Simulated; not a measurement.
# Tl: 8 runs along one coordinate

System: Tl (P2₁/m, 2 atoms in the cell).
Method: DFT PBE, scalar-relativistic, plane waves, PAW, no spin polarisation.

The 8 runs differ only in the geometry, by a strain of the cell at fixed fractional positions. Against run 5, the strain is εxx = −0.03 η, εxy = η and εyy = −0.03 η. The structure derives from an entry of the Crystallography Open Database.

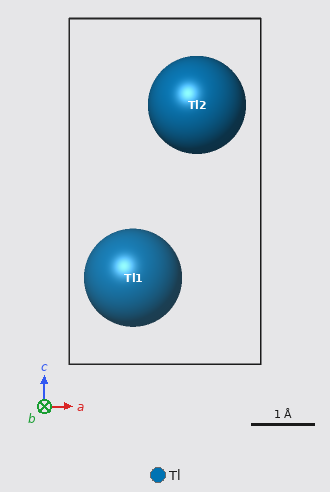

Figure 1. The structure of run 5 (spheres-only view of the cell of the calculation, along the b axis; atoms are numbered from 1 in the order of the input). An atom can appear more than once, as a periodic image.

## Input of run 5
```yaml
crystal:
  lattice:
    - [3.4559983565, 0.0971135538, 0.0]
    - [-1.6438963736, 2.9444255953, 0.0]
    - [0.0, 0.0, 5.525]
  atoms:
    - { symbol: Tl, position: [0.3333333333, 0.6666666667, 0.25] }
    - { symbol: Tl, position: [0.6666666667, 0.3333333333, 0.75] }
basis:
  ecutwfc: 420
kpoints:
  mp_grid: { grid: [18, 18, 10] }
hamiltonian:
  xc: pbe
scf:
  occupations: { method: gaussian, width: 0.15 }
output:
  forces: true
  stress: true
  eigenvalues: true
```

Command:
```bash
dft run input.yaml --threads 1 --pin off --max-ram 2560MiB --backend cpu --events-out ev --progress --plain --runs-dir out
```

Run 2 differs from it as follows:
```diff
-    - [3.4559983565, 0.0971135538, 0.0]
-    - [-1.6438963736, 2.9444255953, 0.0]
+    - [3.4559983565, -0.1295999383, 0.0]
+    - [-1.8402360172, 3.0577823414, 0.0]
```

## Results, with one run withheld

| run | strain parameter η (%) | free energy per atom, from the lowest run given (meV) | pressure (GPa) |
| --- | --- | --- | --- |
| 1 | −10.3181 | 23.08 | 3.82 |
| 2 | −6.5652 | ? | ? |
| 3 | −1.8765 | 0.00 | 3.24 |
| 4 | −0.9357 | 0.88 | 3.25 |
| 5 | 0.0000 | 2.52 | 3.29 |
| 6 | 1.8765 | 8.41 | 3.44 |
| 7 | 2.8172 | 12.58 | 3.55 |
| 8 | 3.7530 | 17.42 | 3.68 |

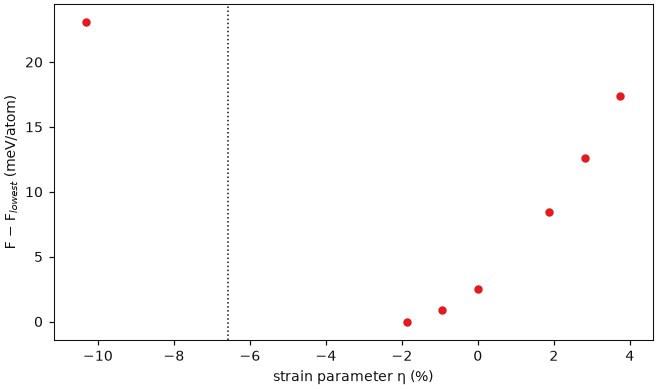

Figure 2. Free energy per atom of the runs given; the dotted line marks run 2.

Estimate the energy of run 2 from the others.

A cubic polynomial in the coordinate, fitted to the 7 runs given, misses them by at most 0.08 meV per atom. With x = η + 0.6691, it reads F = 1.3003 + 1.6393 x + 0.43958 x² + 0.0037046 x³ (meV per atom). At run 2 it gives 6.16 meV per atom, and the run itself gives 5.03. The fit has its minimum at η = −2.5799 %. The fit misses that run by 1.13 meV per atom.

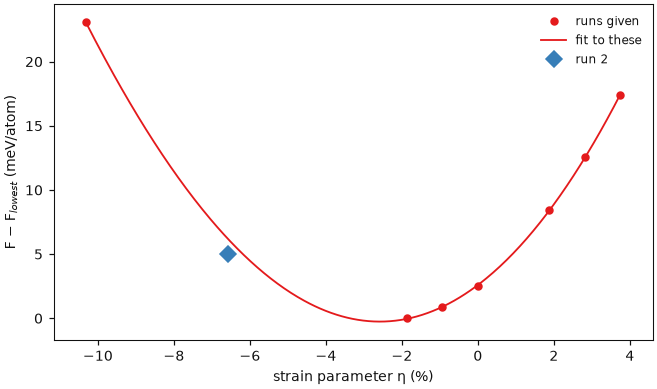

Figure 3. The fit and the withheld run.

## Output, shortened to warnings, some set-up lines, iterations and results (run 2)
```
Basis set: ecut = 420 eV, 1109 PW (Γ), exchange–correlation on 48×48×80 points (8 copies of the dense FFT grid, shifted against one another)
Symmetry: 4 space group operations
k-points: 984 of 3240
Initial density: superposition of atomic densities (neutral atoms: chi_scale 0, normalization atom), corrected by the library's trained network
[...]
SCF iter   1: F=—  HF=-22888.249132 eV  |F-HF|=—  |Δ(HF+E_count)|=         —  Δρ=6.26e-4  dr2=2.51e-4  ethr=1.77e-3  ⟨swp⟩=5.4  Hψ=79700  notcnv=0
SCF iter   2: F=—  HF=-22888.247464 eV  |F-HF|=—  |Δ(HF+E_count)|=   1.67e-3  Δρ=3.98e-4  dr2=1.06e-4  ethr=9.64e-7  ⟨swp⟩=2.1  Hψ=35072  notcnv=0
SCF iter   3: F=—  HF=-22888.247501 eV  |F-HF|=—  |Δ(HF+E_count)|=   3.63e-5  Δρ=1.41e-4  dr2=1.62e-5  ethr=4.08e-7  ⟨swp⟩=1.9  Hψ=18251  notcnv=0
SCF iter   4: F=—  HF=-22888.247500 eV  |F-HF|=—  |Δ(HF+E_count)|=   6.54e-8  Δρ=4.84e-5  dr2=7.37e-7  ethr=6.23e-8  ⟨swp⟩=3.0  Hψ=29485  notcnv=0
SCF iter   5: F=-22888.247501 eV  HF=-22888.247501 eV  |F-HF|=3.30e-9  |Δ(HF+E_count)|=   7.17e-7  Δρ=8.42e-6  dr2=4.34e-8  ethr=2.84e-9  ⟨swp⟩=2.0  Hψ=29433  notcnv=0
SCF iter   6: F=-22888.247501 eV  HF=-22888.247501 eV  |F-HF|=6.06e-9  |Δ(HF+E_count)|=   1.20e-8  Δρ=4.30e-6  dr2=9.50e-9  ethr=1.67e-10  ⟨swp⟩=2.4  Hψ=55250  notcnv=0
SCF 1 converged in 6 iterations: F = -22888.247501 eV  dr2 = 9.50e-9
SCF converged after 6 iterations
Free energy (F): -22888.247501 eV
Harris-Foulkes:  -22888.247501 eV  (|F-HF|=6.06e-9)
Internal energy: -22888.238724 eV  (E = F + TS)
E sigma→0 (E₀):  -22888.243113 eV
Entropy (-TS):   -0.008777 eV (-4.389 meV/atom)
Fermi energy:    10.483772 eV
--- Per-component energies (eV) ---
  E_band       = 16.748817
  E_kinetic    = 667.953599
  E_local      = -1747.493304  (includes V_loc(G=0)·N_el)
  E_nonlocal   = 634.273038
  E_hartree    = 646.121988
  E_xc         = -461.967472
  E_vxc        = -284.974574  (∫ρ·V_xc dr)
  E_paw        = -20328.160167  (= ΣΔE_a)
  E_vpaw       = -545.249574  (= ΣTr[D̂ρ^β])
  E_aug_tail   = 0.000068  (compensation charges beyond the density's cutoff)
  E_ewald      = -2298.966474
  E_smearing   = -0.008777  (= −TS)
  E_closure    = -0.000000  (closes the sum)
  Σ components = -22888.247501   (vs F -22888.247501, Δ=0.00e0)
--- Forces (eV/Å), atoms counted from 1 ---
  atom   1  Tl     0.06660847    -0.00126575     0.00000000
  atom   2  Tl    -0.06660847     0.00126575     0.00000000
  max |Σ_I F_I| component: 0.00e0 eV/Å
--- Stress (GPa, compression-positive) ---
        3.213382       0.755044       0.000000
        0.755044       3.732376       0.000000
        0.000000       0.000000       3.115226
  P = ⅓ Tr σ = 3.3537 GPa (33.537 kbar)
```

Notes: Spin–orbit coupling is left out, which matters for Tl.

Timing: 8 timed runs behind this (PBE single point; inputs of 2 atoms) took 17 to 23 s of wall time each (median 17 s), on one thread of Intel Xeon 6975P-C (Granite Rapids). The hosts were shared, so the times are rough. The program was a development build.
